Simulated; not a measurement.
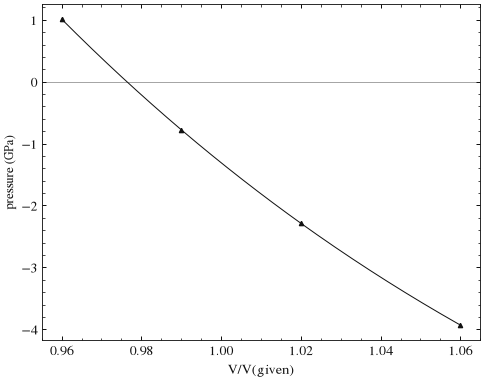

The picture above shows the pressure against V/V(given).

How it was computed, with an electronic-structure code: periodic Kohn-Sham DFT of a crystal at fixed atoms, scaled to the stated factor times the given cell; pressure positive in compression, energy less spherical unpolarised free atoms. Level: PBEsol.

For which of these solids was it computed?
A. O, P6_3/mmc (No. 194), 9.3 Å³/atom
B. HfRh₃, Pm-3m (No. 221), 15.0 Å³/atom
C. SrGaGeH, P3m1 (No. 156), 19.2 Å³/atom

Answer. C, SrGaGeH: pressure from −3.932 GPa to 1.012 GPa. The others give: O, pressure from 1.9 GPa to 18.2 GPa; HfRh₃, pressure from −11.3 GPa to 13.6 GPa.

For HfRh₃, limits of the calculation: PAW files made with PBE; field gradient without spin-orbit coupling on heavy atoms; no gap: field gradients move with the k mesh; no spin-orbit coupling on heavy atoms.

For O, limits of the calculation: PAW files made with PBE; a lower magnetic state may exist; no gap: field gradients move with the k mesh; the volumes run don't bracket the minimum of the energy, so any equilibrium value is extrapolated; the atomic fractions, and in a volume scan the shape, are frozen while scaling, which makes layered, chain and framework solids too stiff.

For SrGaGeH, limits of the calculation: small gap, it may come from the mesh; the atomic fractions, and in a volume scan the shape, are frozen while scaling, which makes layered, chain and framework solids too stiff.

Run times: 13 timed runs behind this (inputs of 4 atoms) took 1.9 to 37 s of wall time each (median 8.6 s), on one thread of Arm Neoverse V1 or Arm Neoverse V2. Launch command: `dft run input.yaml --threads 1 --pin off --max-ram 4096MiB --backend cpu --events-out ev --progress --plain --runs-dir out`. The hosts were shared, and the program was a development build.
